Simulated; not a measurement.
Input

```
crystal:
  lattice:
    - [2.5215528723, -0.0657141622, -0.1776833936]
    - [-1.31768657, 1.9126762821, 0.0097612965]
    - [-0.1683015886, -0.0864927295, 2.9678530485]
  atoms:
    - { symbol: Si, position: [0.0, 0.0, 0.0] }
basis:
  ecutwfc: 420
kpoints:
  mp_grid: { grid: [12, 12, 14] }
hamiltonian:
  xc: lda
scf:
  occupations: { method: gaussian, width: 0.15 }
output:
  forces: true
  stress: true
  eigenvalues: true
  write_density: true
  write_potential: true
  elf: true
  volumetric_format: npy
relax:
  adjacent_minimum: "off"
  f_tol: 0.01
  max_steps: 80
  cell: { stress_tol: 0.1 }
```

Command:

```sh
dft run input.yaml --threads 1 --pin off --max-ram 2560MiB --backend cpu --events-out ev --progress --plain --runs-dir out
```

Below, planes, directions and counts refer to the conventional cell (a = 2.72 Å, b = 4.39 Å, c = 2.45 Å, α = 90.00°, β = 90.00°, γ = 89.98°).

The fields are those of the run's last geometry, not of the input's.

Space group Cmmm; a cell that goes back to a database of computed crystals (as listed there, or changed since), not necessarily the ambient phase.

Method: DFT LDA, scalar-relativistic, plane waves, PAW.

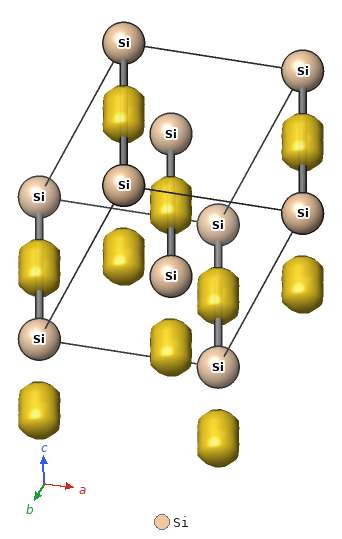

Si. Isosurface of the ELF at 0.85 (yellow), seen at an oblique angle. Core shells and regions of very low density are left out. Sticks mark near contacts.

### Where are the electrons localised?

The ELF exceeds this value in two regions between bonded Si–Si atoms, counted in one cell of 2 atoms. Any copies at cell faces, edges or corners count once. Profiles from the grid: Si–Si (2.45 Å): the ELF peaks at about 0.90 between the atoms.

The LDA cell relaxation behind this took 1.7 min of wall time on one thread of Arm Neoverse V2, with a peak memory of 0.42 GiB. The host was shared with other jobs. The program was a development build.
